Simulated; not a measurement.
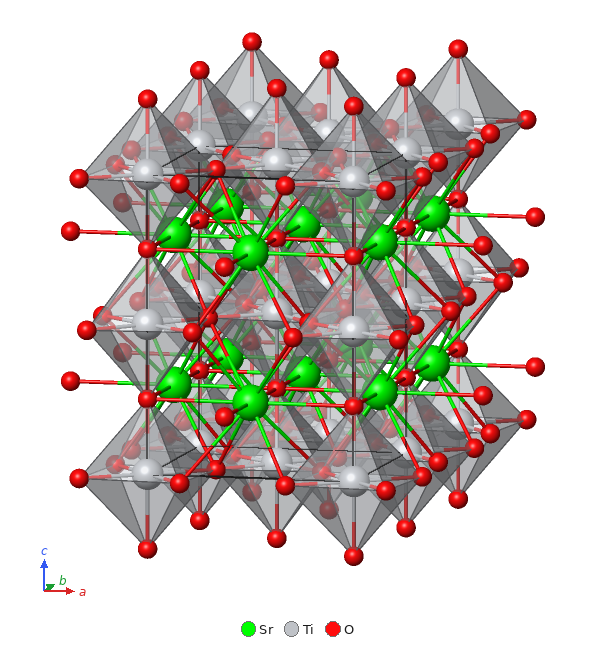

Polyhedral drawing of the structure, looking slightly off an axis. A block of 1×2×1 cells is shown, with one conventional unit cell in solid outline. A few atoms beyond the faces are included.

Its composition is SrTiO₃. The atoms follow space group I4/mcm (No. 140); the Bravais lattice is body-centred tetragonal. Content of the cell: 4 Sr, 4 Ti, 12 O (Z = 4). The polyhedra are TiO6 octahedra; they share corners. Each Sr has twelve O in a distorted cuboctahedral arrangement. About every Ti there are six O in an octahedral arrangement. Each O has four Sr and two Ti in a distorted octahedral arrangement. The bonds build a three-dimensional framework.

The cell started as a structure based on an entry of the Crystallography Open Database. The structure drawn was relaxed with DFT PBEsol, scalar-relativistic, plane waves, PAW.

Cost: a run of the PBEsol cell relaxation behind this (10 atoms in its input) took 86 s on 4 threads of Intel Xeon Platinum 8259CL (Skylake/Cascade Lake), with a peak memory of 0.74 GiB. The host was shared with other jobs. The program was a development build.
